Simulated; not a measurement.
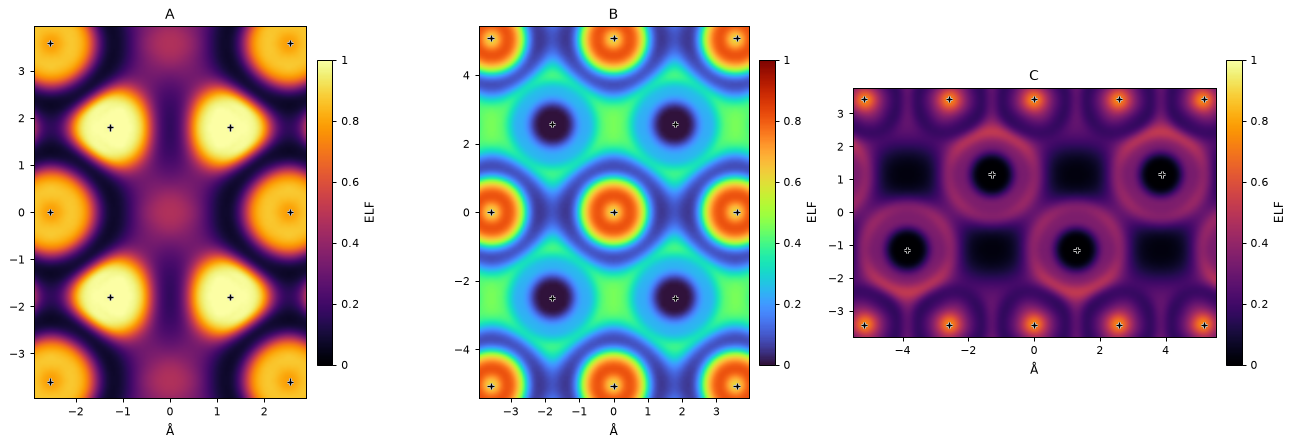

The ELF of 3 systems, each on a plane through atoms (crosses mark nuclei in the plane).

All numbers below come from DFT PBE, scalar-relativistic, plane waves, PAW.

System 1: LuH$_{2}$, the (011) plane of the conventional cell. Space group Fm-3m; started from the fluorite prototype; changed on purpose from its base cell (volume × 1.040); computed pressure about −3 GPa in this cell; computed without spin polarisation.

```
CELL_PARAMETERS angstrom
5.08555 0.00000 0.00000
0.00000 5.08555 0.00000
0.00000 0.00000 5.08555
ATOMIC_POSITIONS crystal
Lu 0.00000 0.00000 0.00000
Lu 0.50000 0.50000 0.00000
Lu 0.50000 0.00000 0.50000
Lu 0.00000 0.50000 0.50000
H 0.25000 0.25000 0.25000
H 0.75000 0.75000 0.25000
H 0.75000 0.25000 0.75000
H 0.25000 0.75000 0.75000
H 0.75000 0.25000 0.25000
H 0.25000 0.75000 0.25000
H 0.25000 0.25000 0.75000
H 0.75000 0.75000 0.75000
```

System 2: NiSb, the (110) plane of the conventional cell. Space group P6₃/mmc; started from the NiSb prototype; the program warned that a starting moment wasn't kept; spin-polarised, but the moments vanished.

System 3: YbZn, the (011̄) plane of the conventional cell. Space group P4mm; started from the CsCl prototype; changed on purpose from its base cell (atom 2 (Zn) moved 0.05 A along z); computed without spin polarisation; no Hubbard U on the f states and no spin–orbit coupling.

```
CELL_PARAMETERS angstrom
3.58744 0.00000 0.00000
0.00000 3.58744 0.00000
0.00000 0.00000 3.58744
ATOMIC_POSITIONS crystal
Yb 0.00000 0.00000 0.00000
Zn 0.50000 0.50000 0.51394
```

### Match each panel to its system.

Panel A is system 1, LuH$_{2}$: the plane holds Lu and H. Lu–H (2.20 Å): the ELF climbs to about 1 towards the hydrogen. Panel B is system 3, YbZn: the plane holds Yb and Zn. Yb–Zn (3.08 Å): the ELF is about 0.20 at the midpoint; no shared electron pair shows on this line. Panel C is system 2, NiSb: the plane holds Ni and Sb. Ni–Ni (2.58 Å): the ELF is about 0.25 at the midpoint: no shared electron pair shows on this line.

Time and hardware: 3 timed runs behind this (PBE single point; inputs of 2 to 4 atoms) needed 1.8 to 34 s of wall time each, on 2 to 4 threads of Arm Neoverse V1 or Arm Neoverse V2. Launch command of the longest: `dft run input.yaml --threads 4 --pin off --max-ram 7168MiB --backend cpu --events-out ev --progress --plain --runs-dir out`. The hosts were shared, and the program was a development build.
